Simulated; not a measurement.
# Energy of Ti along a strain of the cell

System: Ti (1 atom in the cell).
Method: DFT r2SCAN, scalar-relativistic, plane waves, PAW, no spin polarisation.

The 5 runs differ only in the geometry, by a strain of the cell at fixed fractional positions. Against run 3, the strain is εxx = η and εyy = η. The structure derives from an entry of the Crystallography Open Database.

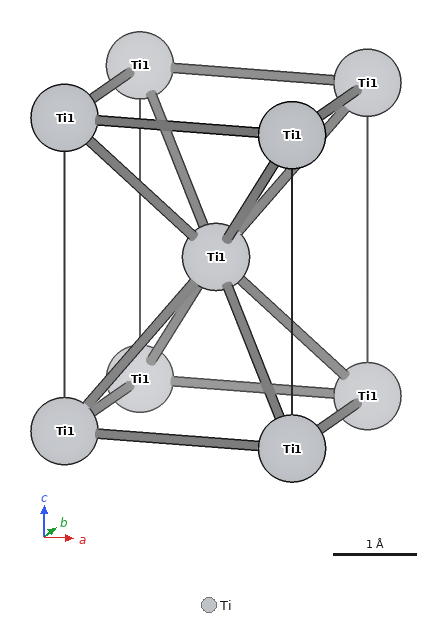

Figure 1. The structure of run 3 (ball-and-stick view of the cell 2 times as large as that of the calculation, set on its symmetry axes, seen slightly off an axis; atoms are numbered from 1 in the order of the input). An atom can appear more than once, as a periodic image.

### Input of run 3
```yaml
crystal:
  lattice:
    - [0.0, 2.0551516167, 1.9523940359]
    - [2.0551516167, 0.0, 1.9523940359]
    - [2.0551516167, 2.0551516167, 0.0]
  atoms:
    - { symbol: Ti, position: [0.0, 0.0, 0.0] }
basis:
  ecutwfc: 500
kpoints:
  mp_grid: { grid: [26, 26, 26] }
hamiltonian:
  xc: r2scan
scf:
  occupations: { method: gaussian, width: 0.15 }
output:
  forces: true
  stress: true
  eigenvalues: true
```

Command:
```bash
dft run input.yaml --threads 2 --pin off --max-ram 5120MiB --backend cpu --events-out ev --progress --plain --runs-dir out
```

Run 2 differs from it as follows:
```diff
-    - [0.0, 2.0551516167, 1.9523940359]
-    - [2.0551516167, 0.0, 1.9523940359]
-    - [2.0551516167, 2.0551516167, 0.0]
+    - [0.0, 2.0037728263, 1.9523940359]
+    - [2.0037728263, 0.0, 1.9523940359]
+    - [2.0037728263, 2.0037728263, 0.0]
```

### Results, with one run withheld

| run | strain parameter η (%) | free energy per atom, from the lowest run given (meV) | pressure (GPa) |
| --- | --- | --- | --- |
| 1 | −5.0000 | 145.85 | 21.94 |
| 2 | −2.5000 | ? | ? |
| 3 | 0.0000 | 12.51 | 6.21 |
| 4 | 2.5000 | 0.00 | 0.17 |
| 5 | 5.0000 | 17.82 | −4.87 |

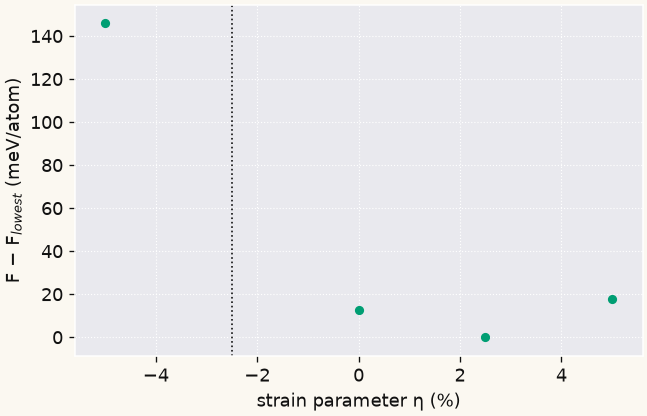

Figure 2. Free energy per atom of the runs given; the dotted line marks run 2.

Fit the runs given and predict run 2.

A quadratic polynomial in the coordinate, fitted to the 4 runs given, misses them by at most 1.26 meV per atom. With x = η − 0.6250, it reads F = 6.5637 − 9.3131 x + 2.7415 x² (meV per atom). At run 2 it gives 62.44 meV per atom, and the run itself gives 59.64. The fit has its minimum at η = 2.3235 %. The fit misses that run by 2.80 meV per atom.

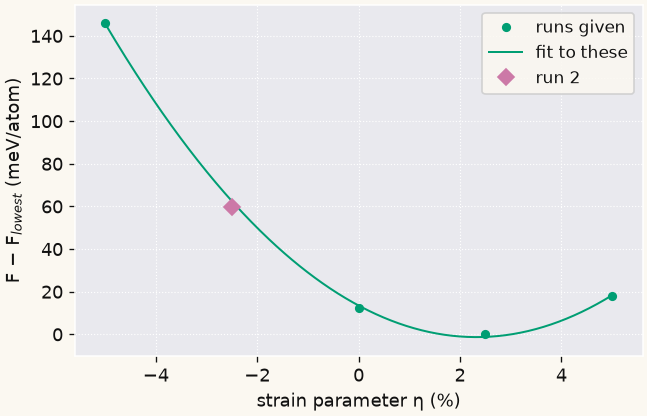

Figure 3. The fit and the withheld run.

### Output, shortened to warnings, some set-up lines, iterations and results (run 2)
```
Basis set: ecut = 500 eV, 395 PW (Γ), exchange–correlation on 96×96×96 points (64 copies of the dense FFT grid, shifted against one another)
Symmetry: 16 space group operations
k-points: 1330 of 17576
Initial density: superposition of atomic densities (neutral atoms: chi_scale 0, normalization atom), corrected by the library's trained network
[...]
SCF iter   1: F=—  HF=-2504.206466 eV  |F-HF|=—  |Δ(HF+E_count)|=         —  Δρ=1.41e-2  dr2=2.67e-2  dr2_τ=1.17e-2  ethr=1.77e-3  ⟨swp⟩=4.5  Hψ=70442  notcnv=0
SCF iter   2: F=—  HF=-2504.240328 eV  |F-HF|=—  |Δ(HF+E_count)|=   3.39e-2  Δρ=4.15e-3  dr2=1.42e-3  dr2_τ=5.73e-4  ethr=2.22e-4  ⟨swp⟩=2.8  Hψ=36130  notcnv=0  defer=19
SCF iter   3: F=—  HF=-2504.240459 eV  |F-HF|=—  |Δ(HF+E_count)|=   1.31e-4  Δρ=1.82e-3  dr2=1.66e-4  dr2_τ=6.28e-5  ethr=1.19e-5  ⟨swp⟩=2.9  Hψ=21473  notcnv=0  defer=19
SCF iter   4: F=—  HF=-2504.240915 eV  |F-HF|=—  |Δ(HF+E_count)|=   4.56e-4  Δρ=1.16e-4  dr2=9.19e-7  dr2_τ=3.73e-7  ethr=1.39e-6  ⟨swp⟩=2.0  Hψ=21106  notcnv=0  defer=19
SCF iter   5: F=—  HF=-2504.240920 eV  |F-HF|=—  |Δ(HF+E_count)|=   4.65e-6  Δρ=2.84e-5  dr2=6.92e-8  dr2_τ=7.63e-9  ethr=7.66e-9  ⟨swp⟩=2.1  Hψ=20293  notcnv=0  defer=19
SCF iter   6: F=-2504.240920 eV  HF=-2504.240920 eV  |F-HF|=5.45e-9  |Δ(HF+E_count)|=   9.92e-8  Δρ=6.18e-6  dr2=3.74e-9  dr2_τ=3.78e-10  ethr=5.77e-10  ⟨swp⟩=2.1  Hψ=48043  …
SCF 1 converged in 6 iterations: F = -2504.240920 eV  dr2 = 3.74e-9
SCF converged after 6 iterations
Free energy (F): -2504.240920 eV
Harris-Foulkes:  -2504.240920 eV  (|F-HF|=5.45e-9)
Internal energy: -2504.224827 eV  (E = F + TS)
E sigma→0 (E₀):  -2504.232873 eV
Entropy (-TS):   -0.016093 eV (-16.093 meV/atom)
Fermi energy:    14.950768 eV
--- Per-component energies (eV) ---
  E_band       = -148.777187
  E_kinetic    = 275.511428
  E_local      = -753.424412  (includes V_loc(G=0)·N_el)
  E_nonlocal   = 7.717951
  E_hartree    = 313.628683
  E_xc         = -93.675781
  E_vxc        = -134.020197  (∫ρ·V_xc dr)
  E_paw        = -1057.295717  (= ΣΔE_a)
  E_vpaw       = -181.061157  (= ΣTr[D̂ρ^β])
  E_aug_tail   = 0.000095  (compensation charges beyond the density's cutoff)
  E_vtau       = 9.243641  (kinetic-family band-sum trace: ∫τ·v_τ [+ j·A + Jᵃ·Aᵃ] dr)
  E_ewald      = -1196.433617
  E_core_change = -0.253457  (= ΣΔE_core)
  E_smearing   = -0.016093  (= −TS)
  E_closure    = 0.000000  (closes the sum)
  Σ components = -2504.240920   (vs F -2504.240920, Δ=0.00e0)
--- Forces (eV/Å), atoms counted from 1 ---
  atom   1  Ti    -0.00000000     0.00000000    -0.00000000
  max |Σ_I F_I| component: 2.47e-32 eV/Å
--- Stress (GPa, compression-positive) ---
       13.135384       0.000000       0.000000
        0.000000      13.135384       0.000000
        0.000000       0.000000      13.953035
  P = ⅓ Tr σ = 13.4079 GPa (134.079 kbar)
```

Run times: 5 timed runs behind this (r2SCAN single point) took 2.6 to 6.8 s of wall time each (median 6.3 s), on 2 threads of Intel Xeon 6975P-C (Granite Rapids). The hosts were shared with other jobs. The program was a development build.
